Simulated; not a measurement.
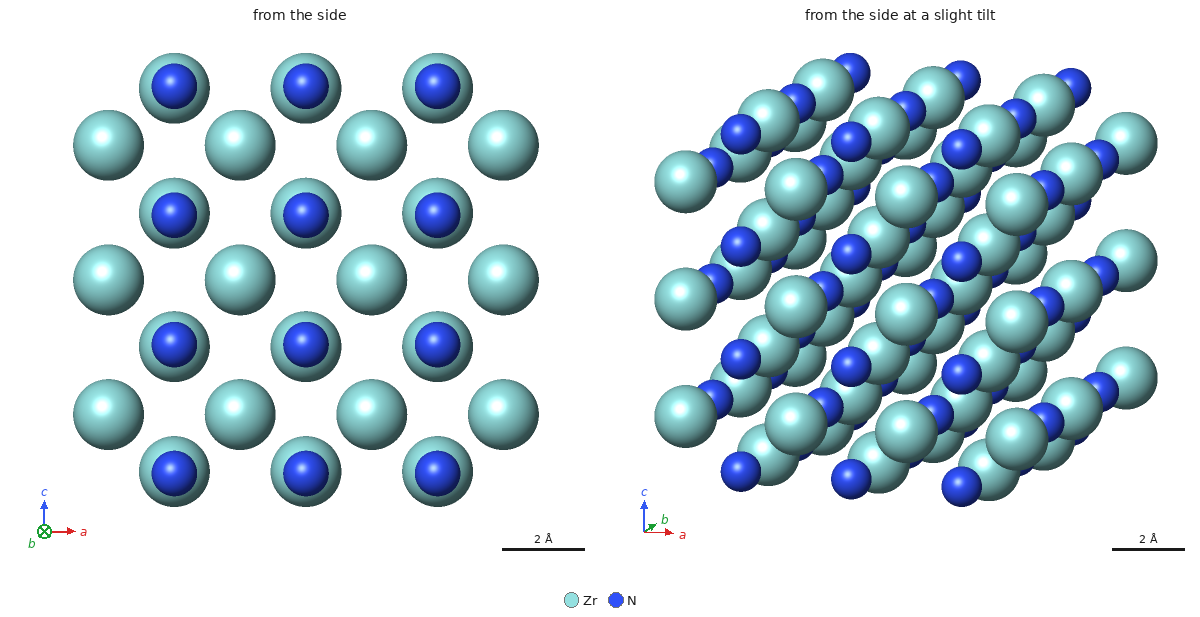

A spheres-only picture of a periodic slab, seen from the side and from the side at a slight tilt. The surface normal points up in side views; the vacuum is left out. 3×2 cells are drawn in the plane, with atoms at the edges repeated.

The cell holds 7 Zr, 7 N. The slab was cut from bulk ZrN (Fm-3m).

What do the upper and lower surfaces expose?

The top face ends in N and Zr, the bottom face in N and Zr. The two faces are alike.

Give the thickness from the bottom atom to the top atom.

About 10 Å from the lowest to the highest atom.

Count the planes and say what each contains, starting at the top.

Seven planes: ZrN / ZrN / ZrN / ZrN / ZrN / ZrN / ZrN.

Index the surface.

(1 1 0).

Setup: DFT PBE, scalar-relativistic, plane waves, PAW; a kinetic-energy cutoff of 420 eV, an 11×8×1 grid in reciprocal space, Gaussian smearing of 0.1 eV, no spin polarisation.

What work functions does the calculation give?

2.82 eV on both faces.

The model was built from a structure based on an entry of the Crystallography Open Database, from which, or from its relaxed cell, a slab was cut. The atoms were relaxed in a fixed cell with DFT PBE, scalar-relativistic, plane waves, PAW.

Timing: the PBE relaxation behind this (14 atoms in its input) needed 3.3 min of wall time on one thread of virtual AMD Turin (Zen 5), with a peak memory of 0.98 GiB. Launch command: `dft run input.yaml --threads 1 --pin off --max-ram 2560MiB --backend cpu --events-out ev --progress --plain --runs-dir out`. The host was shared, so the time is rough. The program was a development build.
